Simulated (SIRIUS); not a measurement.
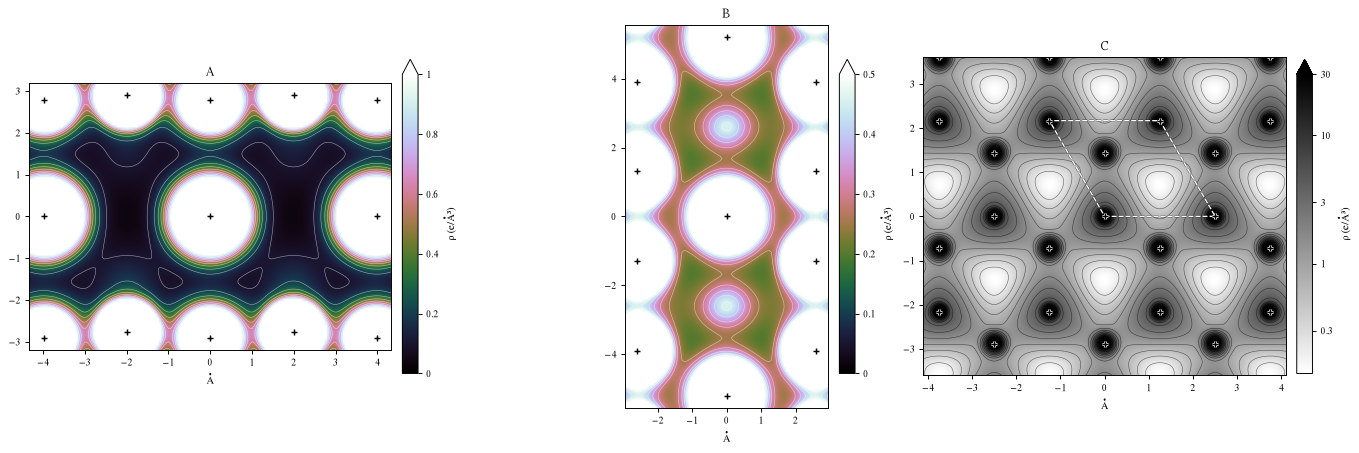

The electron density of 3 systems, each on a plane through atoms (crosses mark nuclei in the plane).

Level of theory: Kohn-Sham DFT of a periodic cell, PBE, all-electron FP-LAPW in SIRIUS.

System 1: Nb$_{3}$Au, the (100) plane of the conventional cell. Space group Pm-3n.

```cif
data_structure
_symmetry_space_group_name_H-M 'P 1'
_symmetry_Int_Tables_number 1
_cell_length_a 5.2150
_cell_length_b 5.2150
_cell_length_c 5.2150
_cell_angle_alpha 90.000
_cell_angle_beta 90.000
_cell_angle_gamma 90.000
_cell_volume 141.83
loop_
_atom_site_label
_atom_site_type_symbol
_atom_site_fract_x
_atom_site_fract_y
_atom_site_fract_z
_atom_site_occupancy
Au1 Au 0.50000 0.50000 0.50000 1
Au2 Au 0.00000 0.00000 0.00000 1
Nb1 Nb 0.00000 0.50000 0.25000 1
Nb2 Nb 0.00000 0.50000 0.75000 1
Nb3 Nb 0.50000 0.25000 0.00000 1
Nb4 Nb 0.75000 0.00000 0.50000 1
Nb5 Nb 0.50000 0.75000 0.00000 1
Nb6 Nb 0.25000 0.00000 0.50000 1
```

System 2: BN, the (001) plane of the conventional cell. Space group R3m; a structure from a database of computed crystals, not necessarily the ambient phase.

System 3: BaTiO$_{3}$, the (010) plane of the conventional cell. Space group Amm2.

```
CELL_PARAMETERS angstrom
3.98550 0.00000 0.00000
0.00000 5.67380 0.00000
0.00000 0.00000 5.69030
ATOMIC_POSITIONS crystal
Ba 0.00000 0.00000 0.00000
Ba 0.00000 0.50000 0.50000
Ti 0.50000 0.50000 0.01240
Ti 0.50000 0.00000 0.51240
O 0.50000 0.74330 0.24854
O 0.50000 0.24330 0.74854
O 0.50000 0.25670 0.24854
O 0.50000 0.75670 0.74854
O 0.00000 0.00000 0.48740
O 0.00000 0.50000 0.98740
```

Q: Match each panel to its system.

A: Panel A is system 3, BaTiO$_{3}$: the plane holds Ba, Ti and O. Ba–O (2.77 Å): ρ is about 0.22 e/Å³ halfway. Panel B is system 1, Nb$_{3}$Au: the plane holds Au and Nb. Nb–Nb (2.61 Å): the density is about 0.46 e/Å³ at the midpoint. Panel C is system 2, BN: the plane holds N and B. B–N (1.44 Å): ρ at the midpoint is about 1.8 e/Å³.

Run times: 3 timed runs behind this (PBE single point; inputs of 2 to 8 atoms) needed 4.1 to 52 min of wall time each, on 1 to 2 threads of various Arm Neoverse processors. The hosts were shared with other jobs, which can slow a run.
